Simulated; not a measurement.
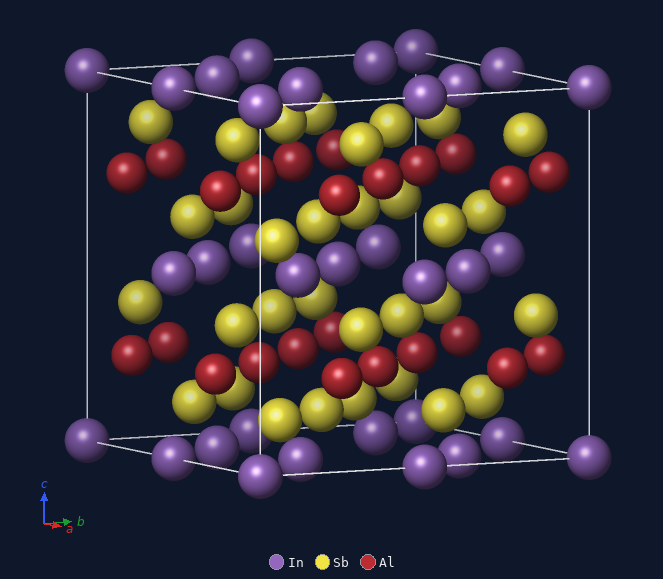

The image is a spheres-only drawing of a crystal, viewed from a general direction. The frame is the drawn cell (a repeat of the simulation cell); atoms at its boundary are shown with their periodic copies. Cell: a = 12.836 Å, b = 12.836 Å, c = 12.861 Å, α = 90.00°, β = 90.00°, γ = 90.00°.

Describe the arrangement of the atoms.

- The solid is Al8In7Sb16.
- Within 0.01 Å the space group is I-42m (No. 121), body-centred tetragonal.
- One cell contains 16 Al, 14 In, 32 Sb, 62 atoms in all.
- Each In atom has four Sb in a distorted tetrahedral arrangement at about 2.9 Å around it. Around each Al lie four Sb in a distorted tetrahedral arrangement at about 2.7 to 2.8 Å.

Its origin is a structure listed in the Materials Project, repeated into a supercell with a point defect put in. The atoms were relaxed in a fixed cell with DFT PBE, scalar-relativistic, plane waves, PAW.

The PBE relaxation behind this (31 atoms in its input) needed 2 min of wall time on 4 threads of AMD EPYC 9R45 (Zen 5), with a peak memory of 4.6 GiB. The host was shared with other jobs. The program was a development build.
